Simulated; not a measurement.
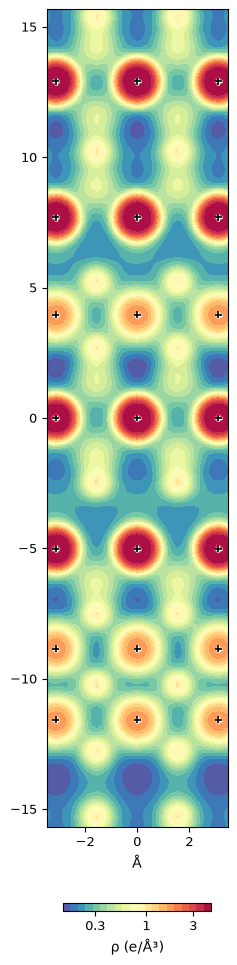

The valence electron density on a plane through atoms (crosses mark nuclei in the plane).

All numbers below come from DFT r2SCAN, scalar-relativistic, plane waves, PAW.

Candidates:
A. Ta$_{4}$C$_{3}$, a = 3.12 Å, b = 3.12 Å, c = 30.66 Å, α = 90.00°, β = 90.00°, γ = 120.00°. Space group R3m; a cell that goes back to a database of computed crystals (as listed there, or changed since), not necessarily the ambient phase.
B. Cu, a = 2.43 Å, b = 2.43 Å, c = 3.97 Å, α = 90.00°, β = 90.00°, γ = 120.00°. Space group P6₃/mmc; a cell that goes back to a database of computed crystals (as listed there, or changed since), not necessarily the ambient phase; computed pressure about 25 GPa in this cell; computed without spin polarisation.
C. Cu$_{3}$Sn, a = 5.48 Å, b = 5.48 Å, c = 4.31 Å, α = 90.00°, β = 90.00°, γ = 120.00°. Space group P6₃/mmc; a cell that goes back to a database of computed crystals (as listed there, or changed since), not necessarily the ambient phase; computed without spin polarisation.

> Which candidate gave the map?

Candidate A: Ta$_{4}$C$_{3}$ on the (100) plane of the conventional cell, which holds Ta and C.

Run times: 3 timed runs behind this (inputs of 2 to 8 atoms) took 1.7 to 5.1 min of wall time each, on 1 to 2 threads of Intel Xeon at 2.5 GHz (Skylake/Cascade Lake). The hosts were shared with other jobs. The program was a development build.
